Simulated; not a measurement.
## Electronic structure of Ga₂FeSe₄ in real space

The calculation's input:

```
crystal:
  lattice:
    - [5.516532, 0.0, 0.0]
    - [0.0, 5.516532, 0.0]
    - [0.0, 0.0, 5.744866]
  atoms:
    - { symbol: Ga, position: [0.0, 0.5, 0.5] }
    - { symbol: Ga, position: [0.5, 0.0, 0.5] }
    - { symbol: Fe, position: [0.0, 0.0, 0.0], spin: 3.47 }
    - { symbol: Se, position: [0.741215, 0.741215, 0.237433] }
    - { symbol: Se, position: [0.258785, 0.258785, 0.237433] }
    - { symbol: Se, position: [0.258785, 0.741215, 0.762567] }
    - { symbol: Se, position: [0.741215, 0.258785, 0.762567] }
basis:
  ecutwfc: 420
kpoints:
  mp_grid: { grid: [8, 8, 8] }
hamiltonian:
  xc: pbe
scf:
  occupations: { method: gaussian, width: 0.1 }
output:
  forces: true
  stress: true
  eigenvalues: true
  populations: true
  write_density: true
  write_potential: true
  elf: true
  volumetric_format: npy
magnetization:
  spin_polarized: true
relax:
  adjacent_minimum: "off"
  f_tol: 0.01
  max_steps: 80
  cell: { stress_tol: 0.05 }
```

Run with:

```sh
dft run input.yaml --threads 1 --pin off --max-ram 2560MiB --backend cpu --events-out ev --progress --plain --runs-dir out
```

Below, planes, directions and counts refer to the conventional cell (a = 5.51 Å, b = 5.51 Å, c = 5.72 Å, α = 90.00°, β = 90.00°, γ = 90.00°).

The fields are those of the run's last geometry, not of the input's.

Space group P-42m; a cell that goes back to a database of computed crystals (as listed there, or changed since), not necessarily the ambient phase; started from the database_111 prototype, which need not be the ambient phase; spin-polarised.

Computed with DFT PBE, scalar-relativistic, plane waves, PAW.

The density is the valence pseudo-density of a PAW calculation; it isn't the true density close to the nuclei.

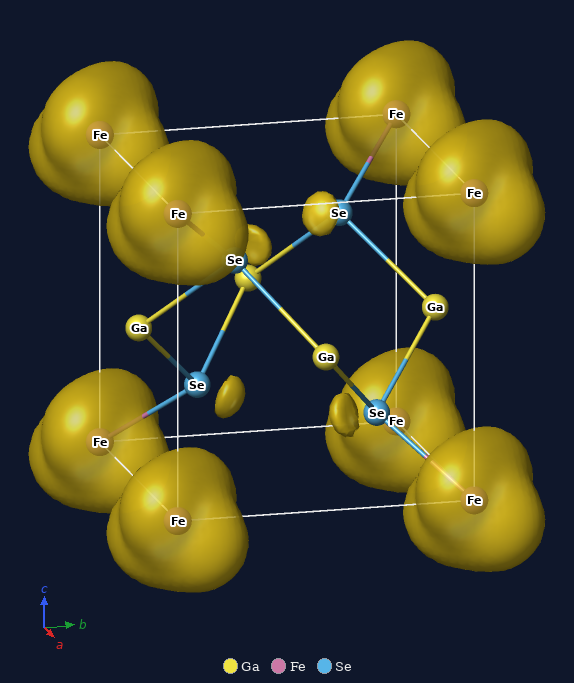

Figure 1. Isosurfaces of the spin density (up minus down) at +0.03 (yellow) and −0.03 e/Å³ (cyan), seen slightly off an axis. Sticks mark near contacts.

Which atoms carry the moments, and with what signs?

The largest spin moments sit on Fe: +3.2 μB in one cell of 7 atoms, with smaller moments on other sites: Se (up to +0.07 μB): parallel main moments, as the calculation's own cell holds one site of this kind. The cell of the calculation (7 atoms) carries 4.0 μB of net spin moment.

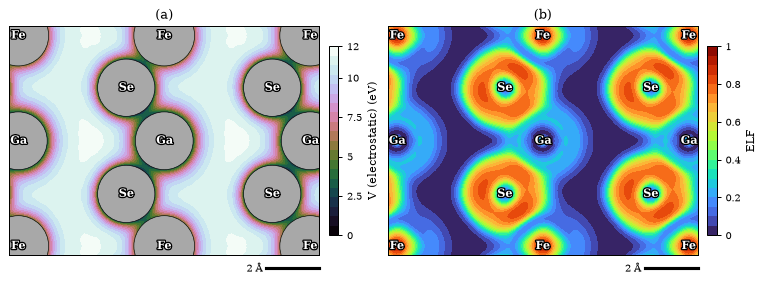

Figure 2. (a) electrostatic potential energy of an electron; (b) electron localisation function on the (101) plane of the conventional cell. Grey discs cover the atomic cores in the potential map.

What does the map show?

- Atoms in the plane: Ga, Fe and Se.
- Fe–Se (2.44 Å): the ELF is about 0.55 at the midpoint.
- Ga–Se (2.47 Å): the ELF is about 0.70 at the midpoint.
- The features right at Fe lie inside the PAW spheres, where the map follows smoothed inner orbitals and isn't to be read closely.
- Outside the cores the potential energy rises away from the atoms and is highest about 2.4 Å from the nearest atoms; its zero is arbitrary.

Does the calculation make it a metal, or give it a gap?

It has no gap at the Fermi level in this calculation; for some compounds with open d or f shells that is a failure of the functional, or of the magnetic order tried, and not a property.

The PBE cell relaxation behind this (7 atoms in its input) took 21 min of wall time on one thread of Arm Neoverse V1, with a peak memory of 1.3 GiB. The host was shared, and the program was a development build.
